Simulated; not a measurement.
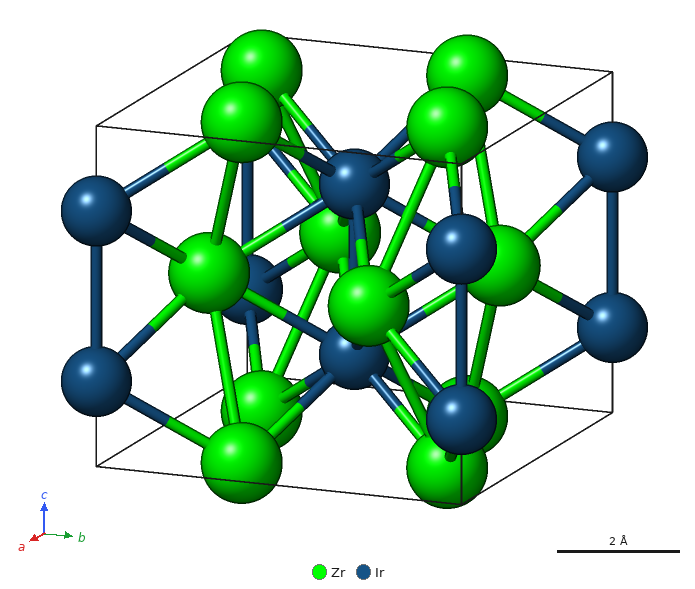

Drawn in the ball-and-stick manner and seen slightly off an axis. Lines trace the edges of the conventional unit cell.

The cell is given by a = 6.502 Å, b = 6.502 Å, c = 5.794 Å, α = 90.00°, β = 90.00°, γ = 90.00°.

The composition is Zr₂Ir.

> Which Bravais lattice does it have?

Body-centred tetragonal.

> Give the space group.

I4/mcm (No. 140), with Zr on 8h and Ir on 4a.

The cell started as a structure listed in the Materials Project. Earlier steps of the study may have refined or changed the cell and positions. It went into a calculation with the program.

Run time: the PBE single point behind this (6 atoms in its input) took 3.3 s of wall time on one thread of Arm Neoverse V2, with a peak memory of 0.4 GiB. The host was shared, so the time is rough. The program was a development build.
